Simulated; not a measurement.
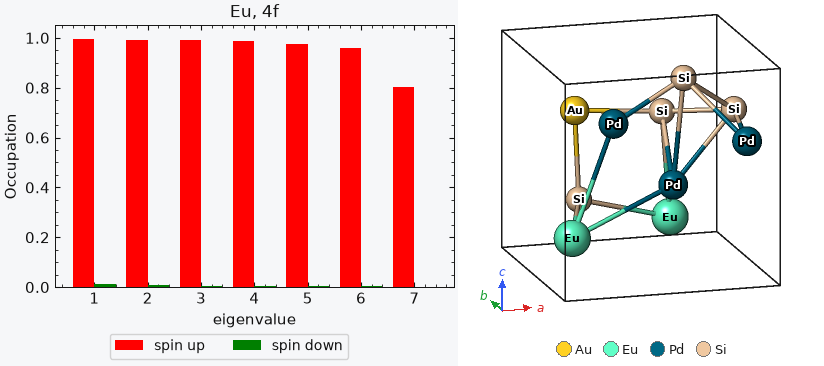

Describe the figure.

Eigenvalues of the local occupation matrix of the f shell (Löwdin-orthogonalised atomic projectors). The structure is drawn too. System: Eu₂Si₄Pd₃Au (amorphous cell), 10 atoms in the cell. Computed with an electronic-structure code: DFT PBEsol, scalar-relativistic, plane waves, PAW, spin-polarised, one k point, Γ, Gaussian smearing of 0.1 eV.

Counting eigenvalues over 0.6 as filled, Eu has 7 filled f states (f⁷), 7 up and 0 down; the eigenvalues sum to 6.7.

The run may have settled in a state above the lowest, so this need not be the ground state. The k mesh is coarse for this system. Spin-orbit coupling is left out, which matters for Au and Eu. Open shells can settle in several states, and this one need not be the lowest.

The PBEsol relaxation behind this (10 atoms in its input) took 13 s of wall time on 8 threads of Arm Neoverse V2, with a peak memory of 0.49 GiB. The host was shared, so the time is rough. The program was a development build.
